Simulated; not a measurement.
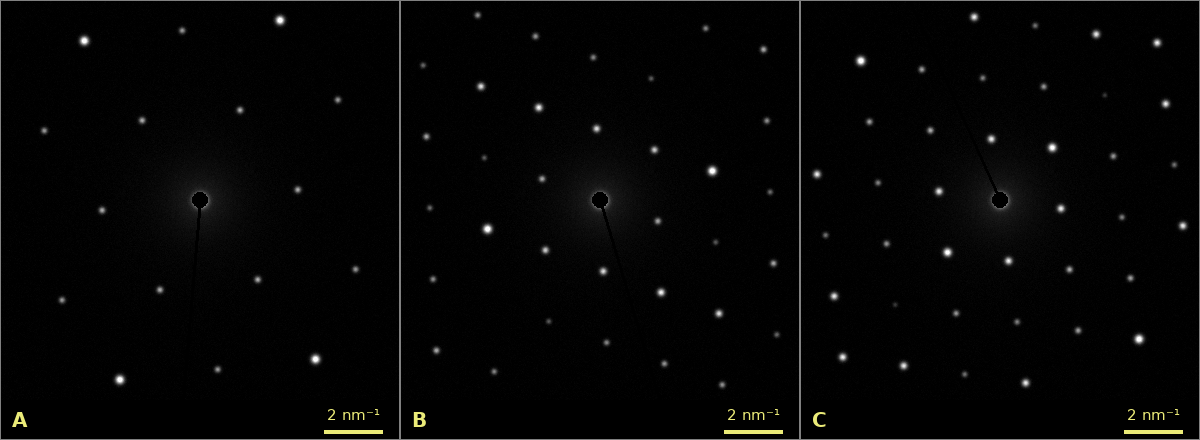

Computed electron diffraction patterns, 120 kV, single scattering only, B = 0.5 Å².

All three come from B, space group R-3m (No. 166), a = 5.809 Å, c = 12.011 Å (hexagonal axes). Structure: coordinates from a relaxation with DFT PBE, scalar-relativistic, plane waves, PAW.

### Assign the zone axes [001], [100], [211] to A, B and C.

A is [001]: hexagonal net of 2 -1 0 at d = 2.90 Å and 1 1 0 at d = 2.90 Å, at 60.0°. B is [100]: oblique net of 0 -1 1 at d = 4.64 Å and 0 0 3 at d = 4.00 Å, at 67.3°. C is [211]: centred rectangular net of 0 1 -1 at d = 4.64 Å and -1 1 1 at d = 4.64 Å, at 74.0°.

Run time: the PBE cell relaxation behind this (15 atoms in its input) needed 44 s of wall time on one thread (processor not recorded). The program was a development build.
